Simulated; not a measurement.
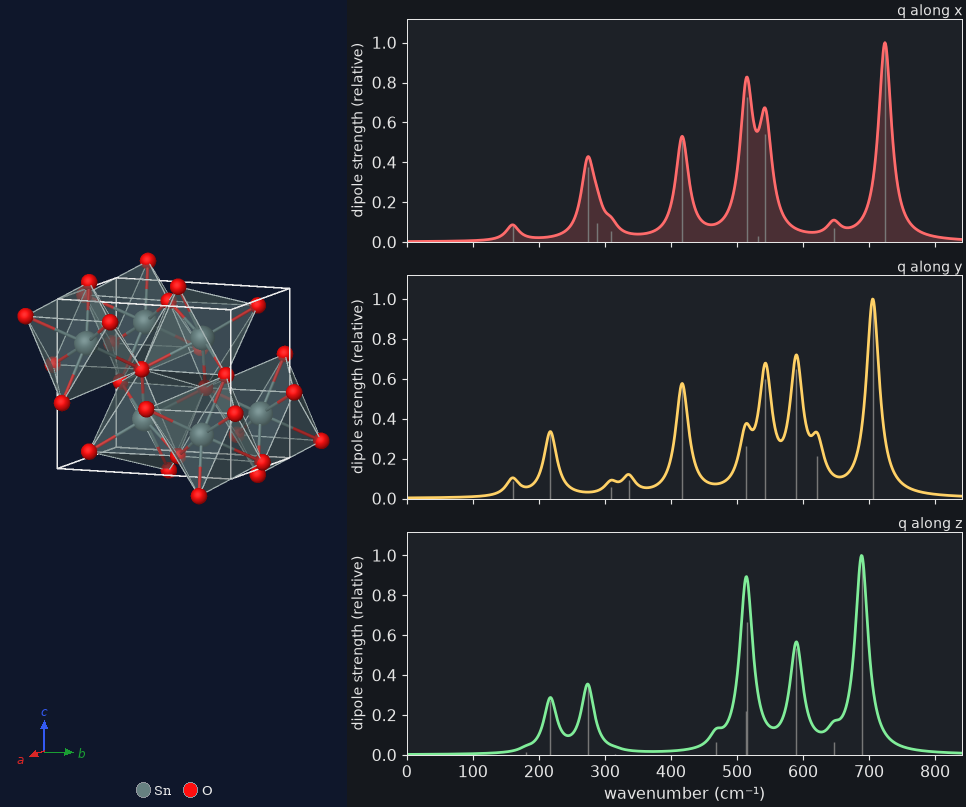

The plot gives the computed polar optical modes, transverse and longitudinal, for each direction of approach to the zone centre for SnO₂, space group Pbcn (No. 60). Lines are broadened by Lorentzians of 24 cm⁻¹ full width; each panel is scaled to its strongest line. The conventional cell is drawn beside the plot.

Structure:
```
CELL_PARAMETERS angstrom
4.70341 0.00000 0.00000
0.00000 5.69497 0.00000
0.00000 0.00000 5.20424
ATOMIC_POSITIONS crystal
Sn 0.50000 0.66731 0.75000
Sn 0.00000 0.83269 0.25000
Sn 0.50000 0.33269 0.25000
Sn 0.00000 0.16731 0.75000
O 0.73100 0.60491 0.07765
O 0.23100 0.89509 0.92235
O 0.76900 0.89509 0.57765
O 0.26900 0.60491 0.42235
O 0.73100 0.39509 0.57765
O 0.23100 0.10491 0.42235
O 0.76900 0.10491 0.07765
O 0.26900 0.39509 0.92235
```

How it was computed, with an electronic-structure code: optical phonons of an insulator on the approach to the zone centre along x, y and z with the field of polar modes, imaginary frequencies are negative; plane waves with PAW datasets. Level: LDA, no spin polarisation.

wave cutoff 420 eV; k mesh 6×6×6; occupations fixed; pressure 0 GPa.

> Where do the polar lines stronger than 2 % of the strongest lie for each direction?

Along x the polar lines lie at 160.2, 274.1, 287.9, 309.3, 417.1, 514.6, 531.6, 543.3, 646.6, 724.2 cm⁻¹; along y the polar lines lie at 160.2, 217.5, 309.3, 336.0, 417.1, 513.2, 543.3, 590.1, 621.7, 705.8 cm⁻¹; along z the polar lines lie at 217.5, 274.1, 468.3, 513.2, 514.6, 590.1, 646.6, 688.9 cm⁻¹.

Caveats: response not fully shown to be converged on the k mesh.

Time and hardware: the LDA phonon run behind this needed 3.4 min on 4 threads of Intel Xeon 6975P-C (Granite Rapids), with a peak memory of 4.3 GiB. Launch command: `dft run input.yaml --threads 4 --pin off --max-ram 12288MiB --backend cpu --events-out ev --progress --plain --runs-dir out`. The host was shared, so the time is rough. The program was a development build.
